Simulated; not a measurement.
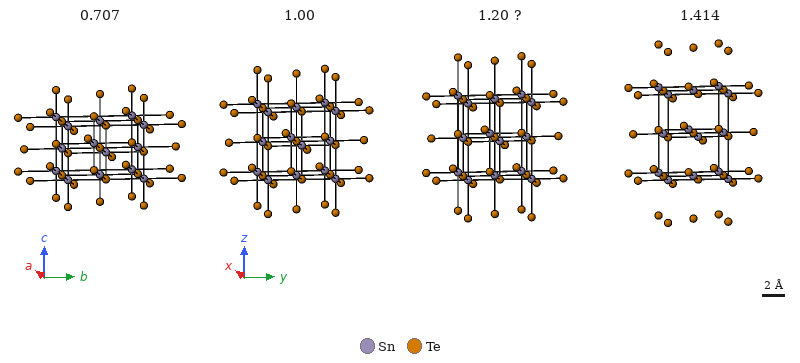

A scan of solid SnTe (Fm-3m): the ratio of the cell's length along z to its lengths across, counted as 1 for the reference, is changed at fixed volume (a tetragonal or Bain path), with the atoms kept at their fractional coordinates. x, y and z are the Cartesian axes of the input. Style: ball-and-stick. Shown: the conventional cell (4 times the calculation's cell), along the a axis, with a slight tilt. Lengths and directions refer to the drawn axes.

Theory: DFT PBE, scalar-relativistic, plane waves, PAW. Settings: plane-wave cutoff 420 eV; k-point mesh 10 × 10 × 10; occupations gaussian; smearing width 0.03 eV; no spin polarisation. Energies (free energies at the smearing named) are counted from the cell as listed in its source, which wasn't relaxed.

```json
{"axial ratio over its reference value": "0.707", "E − E(ref) (meV/atom)": "1158"}
{"axial ratio over its reference value": "0.780", "E − E(ref) (meV/atom)": "586"}
{"axial ratio over its reference value": "0.850", "E − E(ref) (meV/atom)": "261"}
{"axial ratio over its reference value": "0.920", "E − E(ref) (meV/atom)": "67"}
{"axial ratio over its reference value": "1.000", "E − E(ref) (meV/atom)": "0"}
{"axial ratio over its reference value": "1.200", "E − E(ref) (meV/atom)": "?"}
{"axial ratio over its reference value": "1.300", "E − E(ref) (meV/atom)": "408"}
{"axial ratio over its reference value": "1.414", "E − E(ref) (meV/atom)": "633"}
```

**Fill in the missing row.**

A straight line between the two neighbours gives 272 meV/atom. A cubic through the four nearest rows (0.920, 1.000, 1.300, 1.414) gives, with Lagrange weights, (−0.2850)(67) + (0.6031)(0) + (0.9221)(408) + (−0.2402)(633) = 205 meV/atom. The calculation gives 224 meV/atom, so the cubic is 19 meV/atom too low and the straight line 48 meV/atom too high, as the curve bends upwards here.

The whole profile:

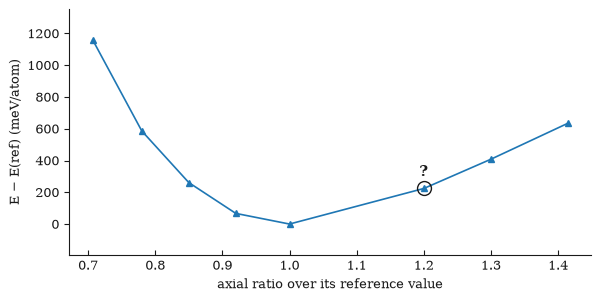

Cost: 8 of the runs behind this (PBE single point; inputs of 2 atoms) took 4.6 to 13 s of wall time each (median 6.2 s), on one thread of Arm Neoverse V1 or virtual AMD Turin (Zen 5). Launch command: `dft run input.yaml --threads 1 --pin off --max-ram 2560MiB --backend cpu --events-out ev --progress --plain --runs-dir out`. The hosts were shared, and the program was a development build.
